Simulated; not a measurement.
Si₈C₇: several calculations on one system

### Relaxation

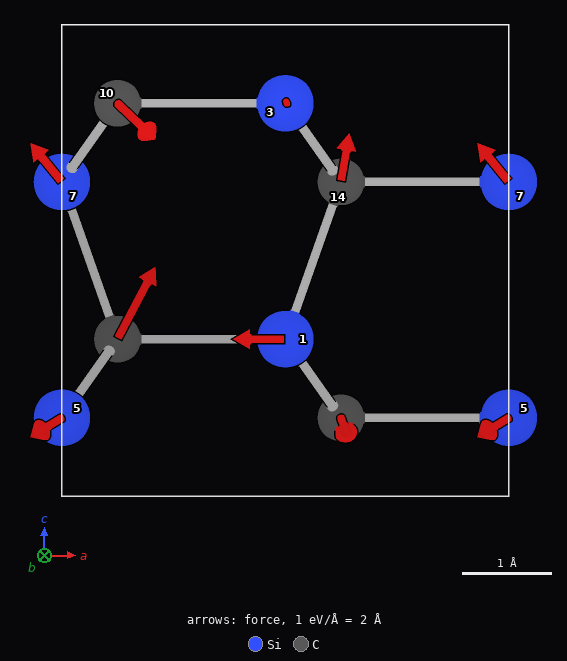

Starting geometry of a defect cell of composition Si$_{8}$C$_{7}$ with the computed forces as red arrows. Style: ball-and-stick. Shown: the cell of the calculation, along the b axis.

Case: C vacancy (site b), charge +0, atoms relaxed at the host's cell.

Method: DFT PBE, scalar-relativistic, plane waves, PAW.

The input:
```yaml
crystal:
  lattice:
    - [0.0, 0.0, -5.0742922873]
    - [3.0919365181, -5.3553911431, 0.0]
    - [-6.1838730361, 0.0, 0.0]
  atoms:
    - { symbol: Si, position: [0.5004182929, 0.1666666667, 0.3333333333] }
    - { symbol: Si, position: [0.5004182929, 0.6666666667, 0.3333333333] }
    - { symbol: Si, position: [0.5004182929, 0.1666666667, 0.8333333333] }
    - { symbol: Si, position: [0.5004182929, 0.6666666667, 0.8333333333] }
    - { symbol: Si, position: [0.0004182929, 0.3333333333, 0.1666666667] }
    - { symbol: Si, position: [0.0004182929, 0.8333333333, 0.1666666667] }
    - { symbol: Si, position: [0.0004182929, 0.3333333333, 0.6666666667] }
    - { symbol: Si, position: [0.0004182929, 0.8333333333, 0.6666666667] }
    - { symbol: C, position: [0.1245817071, 0.6666666667, 0.3333333333] }
    - { symbol: C, position: [0.1245817071, 0.1666666667, 0.8333333333] }
    - { symbol: C, position: [0.1245817071, 0.6666666667, 0.8333333333] }
    - { symbol: C, position: [0.6245817071, 0.3333333333, 0.1666666667] }
    - { symbol: C, position: [0.6245817071, 0.8333333333, 0.1666666667] }
    - { symbol: C, position: [0.6245817071, 0.3333333333, 0.6666666667] }
    - { symbol: C, position: [0.6245817071, 0.8333333333, 0.6666666667] }
  host:
    lattice:
      - [3.0919365181, 0.0, 0.0]
      - [-1.545968259, 2.6776955715, 0.0]
      - [0.0, 0.0, 5.0742922873]
    atoms:
      - { symbol: Si, position: [0.3333333333, 0.6666666667, 0.4995817071] }
      - { symbol: Si, position: [0.6666666667, 0.3333333333, 0.9995817071] }
      - { symbol: C, position: [0.3333333333, 0.6666666667, 0.8754182929] }
      - { symbol: C, position: [0.6666666667, 0.3333333333, 0.3754182929] }
basis:
  ecutwfc: 420
  xc_grid: 2
kpoints:
  mp_grid: { grid: [4, 4, 4], shift: [0.0, 0.0, 0.0] }
hamiltonian:
  xc: pbe
scf:
  occupations: { method: gaussian, width: 0.01 }
output:
  forces: true
  stress: false
  eigenvalues: true
  charged_corrections:
    defect_position: [0.12458171, 0.16666667, 0.33333333]
    epsilon: [[10.2149, 0.0, 0.0], [0.0, 10.2149, 0.0], [0.0, 0.0, 11.3839]]
  write_density: true
  write_potential: true
  elf: true
  volumetric_format: npy
relax:
  adjacent_minimum: "off"
  f_tol: 0.025
  max_steps: 45
```

Launched with:
```bash
dft run input.yaml --threads 4 --pin off --max-ram 10240MiB --backend cpu --events-out ev --progress --plain --runs-dir out
```

Question: What follows when this structure is relaxed?

Answer: It isn't relaxed: the largest force vector, on C atoms, is 0.48 eV/Å. The final displacements follow the starting forces only in part (cosine between the two patterns 0.80). Over 3 geometry steps the energy falls by 48.7 meV per cell of the calculation. Largest force component: 0.43 eV/Å at the start, 0.02 eV/Å at the end. The largest move is that of Si1, 0.059 Å along −a. Largest moves by element: Si 0.059 Å, C 0.026 Å. The cell stays as it was. Among the contacts that change: Si1–C12 1.893 → 1.922 Å, Si5–C12 1.907 → 1.894 Å, Si8–C10 1.893 → 1.882 Å, Si2–C9 1.907 → 1.900 Å. Among the angles between lasting bonds that change: Si5–C9–Si6 109.5° → 105.9°, Si1–C13–Si6 109.4° → 112.0°. Cost: 9.6 s on 4 threads of Intel(R) Xeon(R) Processor @ 2.70GHz, with other jobs on the host, peak memory 0.54 GiB.

Limits of the set-up: the periodic images lie only 5.1 Å apart, so the values are limited by the cell's size.

### Relaxation

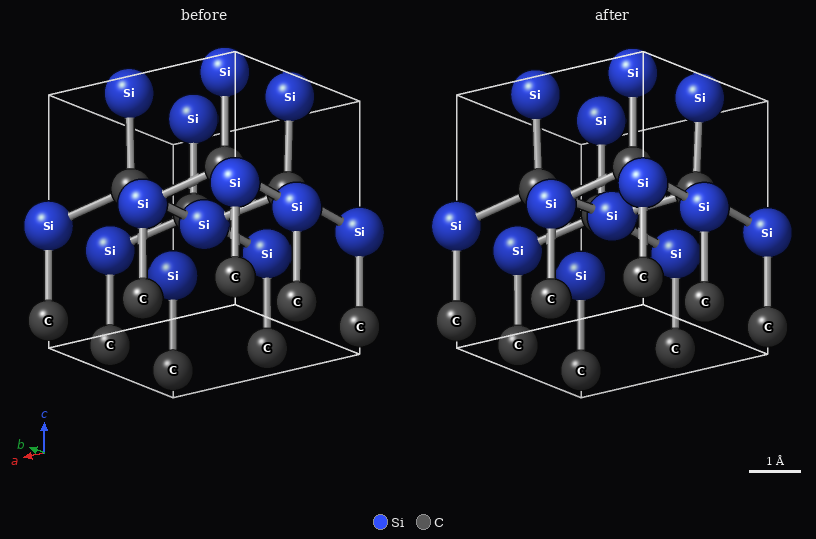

The structure of a defect cell of composition Si$_{8}$C$_{7}$ (cell charge +2) before (left) and after (right) a relaxation, at one scale.

A ball-and-stick model of the cell of the calculation, reduced to other axes (origin shifted), seen from a free direction. Lengths and directions refer to the drawn axes.

Case: C vacancy (site b), charge +2, atoms relaxed at the host's cell.

Method: DFT PBE, scalar-relativistic, plane waves, PAW.

Input
```yaml
crystal:
  lattice:
    - [0.0, 0.0, -5.0742922873]
    - [3.0919365181, -5.3553911431, 0.0]
    - [-6.1838730361, 0.0, 0.0]
  atoms:
    - { symbol: Si, position: [0.5171235364, 0.1666666667, 0.3333333333] }
    - { symbol: Si, position: [0.5001461045, 0.6681168643, 0.3362337287] }
    - { symbol: Si, position: [0.5001461045, 0.1637662713, 0.8318831357] }
    - { symbol: Si, position: [0.5001461045, 0.6681168643, 0.8318831357] }
    - { symbol: Si, position: [-0.0021459904, 0.338813776, 0.161186224] }
    - { symbol: Si, position: [-0.0021459904, 0.8223724479, 0.161186224] }
    - { symbol: Si, position: [-0.0021459904, 0.338813776, 0.6776275521] }
    - { symbol: Si, position: [-0.0028154084, 0.8333333333, 0.6666666667] }
    - { symbol: C, position: [0.1261122824, 0.6684324565, 0.3368649129] }
    - { symbol: C, position: [0.1261122824, 0.1631350871, 0.8315675435] }
    - { symbol: C, position: [0.1261122824, 0.6684324565, 0.8315675435] }
    - { symbol: C, position: [0.6215666402, 0.3339644473, 0.1660355527] }
    - { symbol: C, position: [0.6215666402, 0.8320711055, 0.1660355527] }
    - { symbol: C, position: [0.6215666402, 0.3339644473, 0.6679288945] }
    - { symbol: C, position: [0.624073055, 0.8333333333, 0.6666666667] }
  host:
    lattice:
      - [3.0919365181, 0.0, 0.0]
      - [-1.545968259, 2.6776955715, 0.0]
      - [0.0, 0.0, 5.0742922873]
    atoms:
      - { symbol: Si, position: [0.3333333333, 0.6666666667, 0.4995817071] }
      - { symbol: Si, position: [0.6666666667, 0.3333333333, 0.9995817071] }
      - { symbol: C, position: [0.3333333333, 0.6666666667, 0.8754182929] }
      - { symbol: C, position: [0.6666666667, 0.3333333333, 0.3754182929] }
total_charge: 2
basis:
  ecutwfc: 420
  xc_grid: 2
kpoints:
  mp_grid: { grid: [4, 4, 4], shift: [0.0, 0.0, 0.0] }
hamiltonian:
  xc: pbe
scf:
  occupations: { method: gaussian, width: 0.01 }
output:
  forces: true
  stress: false
  eigenvalues: true
  charged_corrections:
    defect_position: [0.12458171, 0.16666667, 0.33333333]
    epsilon: [[10.2149, 0.0, 0.0], [0.0, 10.2149, 0.0], [0.0, 0.0, 11.3839]]
  write_density: true
  write_potential: true
  elf: true
  volumetric_format: npy
relax:
  adjacent_minimum: "off"
  f_tol: 0.025
  max_steps: 45
```

Launched with:
```bash
dft run input.yaml --threads 4 --pin off --max-ram 10240MiB --backend cpu --events-out ev --progress --plain --runs-dir out
```

Summarise the run.

The largest move is that of Si1, 0.17 Å along +c. Largest moves by element: Si 0.17 Å, C 0.01 Å. The cell doesn't change. Some distances before and after: Si1–C12 1.869 → 1.837 Å, Si5–C12 1.910 → 1.889 Å, Si2–C15 1.878 → 1.864 Å, Si8–C15 1.893 → 1.883 Å. Among the angles between lasting bonds that change: Si1–C13–Si6 108.0° → 103.7°, C12–Si1–C13 112.3° → 116.3°, Si5–C10–Si7 105.2° → 102.3°. After 4 geometry steps the energy has fallen by 0.129 eV per cell of the calculation. Largest force component: 0.89 eV/Å at the start, 0.0035 eV/Å at the end. Cost: 15 s on 4 threads of Intel(R) Xeon(R) Processor @ 2.70GHz, with other jobs on the host, peak memory 0.54 GiB.

Limits of the set-up: the periodic images lie only 5.1 Å apart, so the values are limited by the cell's size; the cell is charged, on a uniform background, and energies carry no finite-size correction.

### Defect

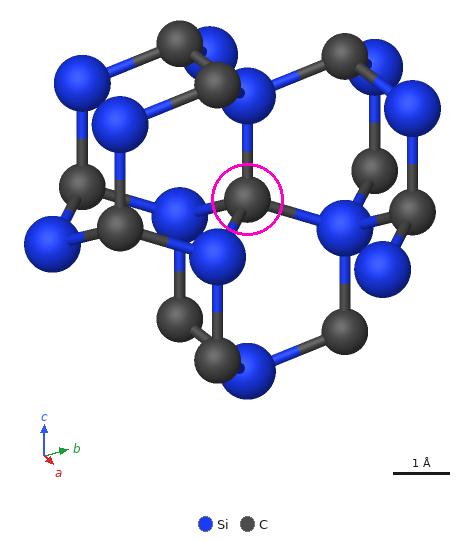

Perfect SiC. A ball-and-stick model of the atoms within 3.9 Å of one point, in a slice 5.0 Å thick across the line of sight, seen slightly off an axis.

Method: DFT PBE, scalar-relativistic, plane waves, PAW. Settings: plane-wave cutoff 420 eV; k-point mesh 4 × 4 × 4; occupations gaussian; smearing width 0.01 eV; no spin polarisation. The cell is small and the k-mesh coarse, so the numbers are rough. A uniform background neutralises the charged cell. The axes drawn are those of the host's conventional cell.

A carbon atom is taken out (a vacancy) at the ringed place, in charge state +2. The supercell has 16 sites, and the atoms are relaxed at the host's cell.

**How do the neighbours respond?**

Around the empty C site the host had 4 Si at 1.89 to 1.91 Å; after relaxation the nearest atoms are 4 Si at 2.00 to 2.16 Å. Of the host's atoms, a silicon atom moves furthest from its site, by 0.26 Å.

The relaxed defect, seen from the same direction:

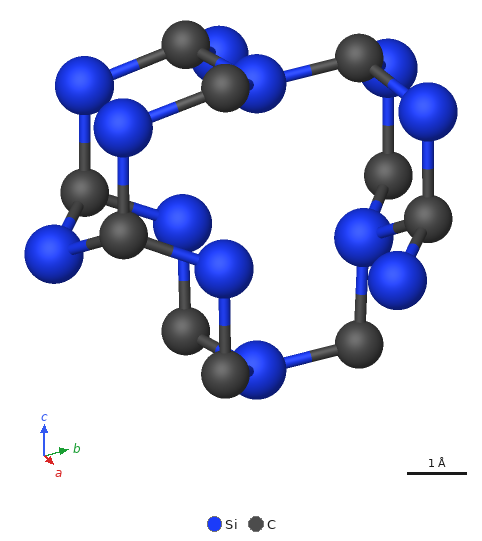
